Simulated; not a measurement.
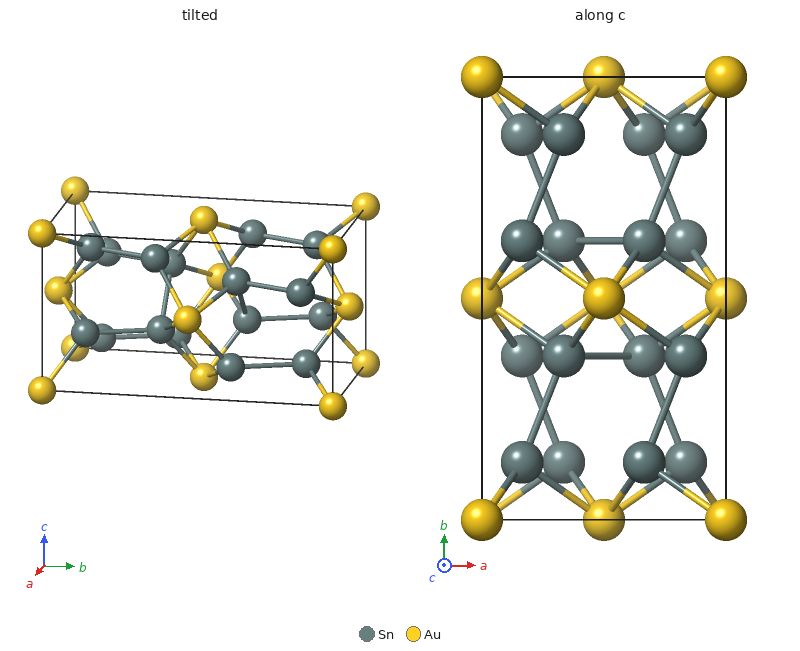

The figure gives a ball-and-stick picture of the atoms, viewed slightly off an axis and along the c axis. One conventional unit cell is framed, with atoms on its boundary repeated.

Sn4Au, space group Ccce (No. 68), a = 6.636 Å, b = 12.042 Å, c = 6.604 Å, α = 90.00°, β = 90.00°, γ = 90.00°. The initial geometry was a structure listed in the Materials Project. Earlier steps of the study may have refined or changed the cell and positions. The program was used for an electronic-structure calculation on it.

This one geometry was computed with an electronic-structure code (DFT, plane waves, PAW) at three levels of theory: PBEsol, PBE and r2SCAN.

Which level gives the highest pressure at this volume, and what does that say about its equilibrium volume?

Answer. Highest: PBE (0.0 GPa), which points to the largest equilibrium volume. Lowest, with the smallest volume: PBEsol (-3.3 GPa). Levels within 0.5 GPa of each other can't be told apart.

How does the band gap change with the level of theory?

Answer. All levels give a metal.

Collect the results in a table.

Answer.
| level | cutoff (eV) | k-mesh of the run's cell | gap (eV) | pressure (GPa) |
| --- | --- | --- | --- | --- |
| PBEsol | 420 | 6×6×6 | metal | -3.3 |
| PBE | 420 | 6×6×6 | metal | 0.0 |
| r2SCAN | 500 | 6×6×6 | metal | -1.9 |

Gaps are taken on the k-mesh, the band path or extra points of each run.

Wall times with 10 atoms in the input: PBEsol single point, 3.4 min; PBE single point, 3.5 min; r2SCAN single point, 5.4 min. They ran on 2 threads of Intel Xeon Platinum 8259CL (Skylake/Cascade Lake). Launch command: `dft run input.yaml --threads 2 --pin off --max-ram 5120MiB --backend cpu --events-out ev --progress --plain --runs-dir out`. The times give a sense of scale, and aren't a controlled comparison. The hosts were shared, and the program was a development build.
